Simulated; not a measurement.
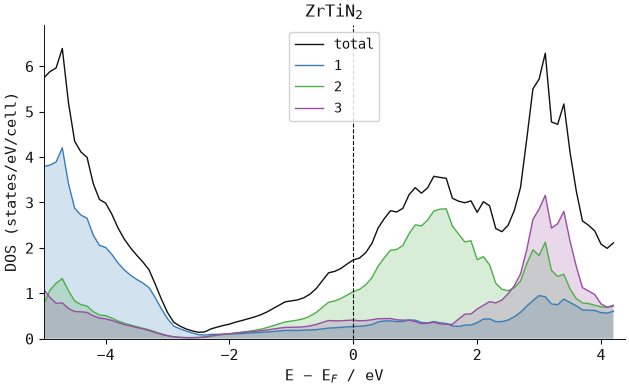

Density of states. Energies are counted from the Fermi level. The partial curves are projected on Löwdin-orthogonalised atomic shells.

Structure: ZrTiN2, space group P4/mmm (No. 123), 4 atoms in the cell; a = 3.159 Å, c = 4.460 Å (tetragonal axes).

Level of theory: PBEsol, built-in PAW, no spin polarisation, no spin-orbit coupling, 8×8×6 k mesh in the self-consistent step, 420 eV cutoff, Fermi-Dirac smearing of 0.05 eV.

The numbered curves are projections. Which is which? The candidates: N, Ti, Zr.

Answer. 1 is N; 2 is Ti; 3 is Zr.

What is the density of states at the Fermi level?

Answer. It is a metal. The density of states at the Fermi level is about 1.7 per eV and cell (mean within 0.25 eV), or 0.43 per atom.

The density of states comes from the program's own step for it, whose mesh and broadening can differ from those of the self-consistent step. The PAW data sets were made with another functional. The k mesh is thin for a metal, so its Fermi level is uncertain. The cell is at −10 GPa in this functional. The cell comes from a database of computed structures, and whether it is the stable form of this composition wasn't checked.

Run time: the run behind this (4 atoms in its input) took 1.8 s of wall time on 2 threads of AMD EPYC 9R45 (Zen 5), with a peak memory of 0.44 GiB. Command: `dft run input.yaml --threads 2 --pin off --max-ram 5632MiB --backend cpu --events-out ev --progress --plain --runs-dir out`. The host was shared, and the program was a development build.
